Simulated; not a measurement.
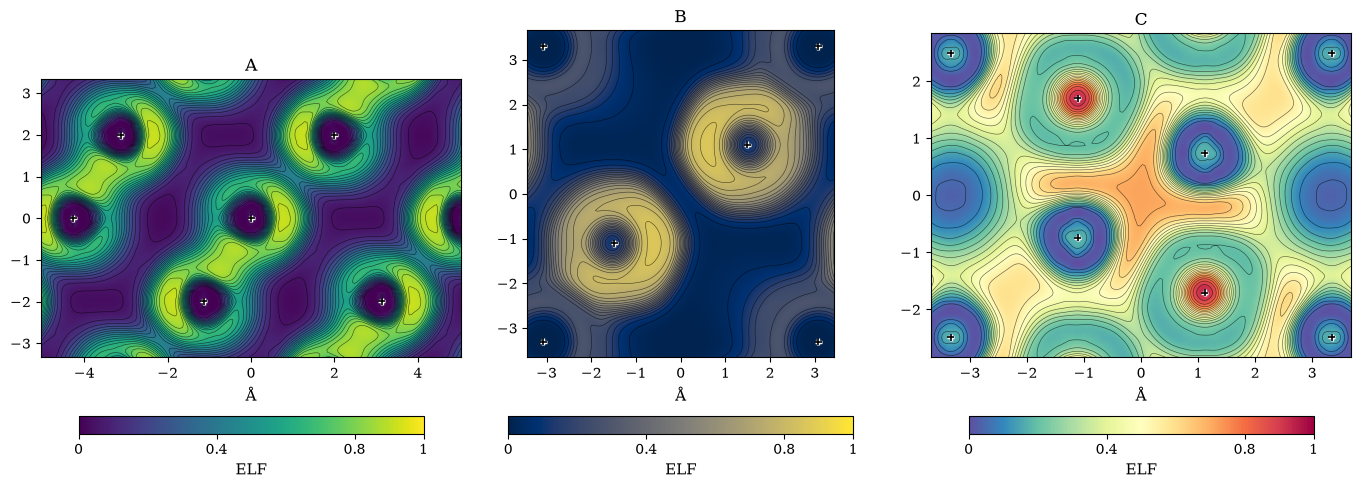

The electron localisation function of 3 systems, each on a plane through atoms (crosses mark nuclei in the plane).

Theory: DFT PBEsol, scalar-relativistic, plane waves, PAW.

System 1: Al₃Cu₂, the (010) plane of the conventional cell. Space group C2/m; a structure from a database of computed crystals, not necessarily the ambient phase; changed on purpose from its base cell (strain -0.0600 x Voigt [0, 1, 0, 0, 0, 0], atoms carried along); not relaxed (largest force 0.4 eV/Å); computed pressure about 9 GPa in this cell; computed without spin polarisation.

```
CELL_PARAMETERS angstrom
0.00000 -6.67302 0.00000
-4.09859 0.00000 0.00000
0.00000 0.00000 -4.98210
ATOMIC_POSITIONS crystal
Al 0.50000 0.50000 0.00000
Al 0.00000 0.00000 0.00000
Al 0.66667 0.00000 0.64849
Al 0.16667 0.50000 0.64849
Al 0.83333 0.50000 0.35151
Al 0.33333 0.00000 0.35151
Cu 0.66667 0.00000 0.15771
Cu 0.16667 0.50000 0.15771
Cu 0.83333 0.50000 0.84229
Cu 0.33333 0.00000 0.84229
```

System 2: P, the (110) plane of the conventional cell. Space group R-3m; a cell that goes back to a database of computed crystals (as listed there, or changed since), not necessarily the ambient phase; not relaxed (largest force 0.3 eV/Å).

System 3: SnSe₂, the (110) plane of the conventional cell. Space group P-3m1; a cell that goes back to a database of computed crystals (as listed there, or changed since), not necessarily the ambient phase.

> Which map belongs to which system?

Panel A is system 2, P: the plane holds P. P–P (2.29 Å): the ELF peaks at about 0.90 between the atoms. Panel B is system 3, SnSe₂: the plane holds Sn and Se. Sn–Se (2.72 Å): the ELF is about 0.60 at the midpoint. Panel C is system 1, Al₃Cu₂: the plane holds Al and Cu. Al–Cu (2.36 Å): the ELF is about 0.45 at the midpoint.

Wall-clock times: PBEsol single point (2 runs, 2 to 5 atoms), 5.9 to 21 s each on one thread of AMD EPYC 9R45 (Zen 5); PBEsol cell relaxation (3 atoms), 85 s on one thread of Arm Neoverse V2. Launch command: `dft run input.yaml --threads 1 --pin off --max-ram 2560MiB --backend cpu --events-out ev --progress --plain --runs-dir out`. The times give a sense of scale, and aren't a controlled comparison. The hosts were shared, and the program was a development build.
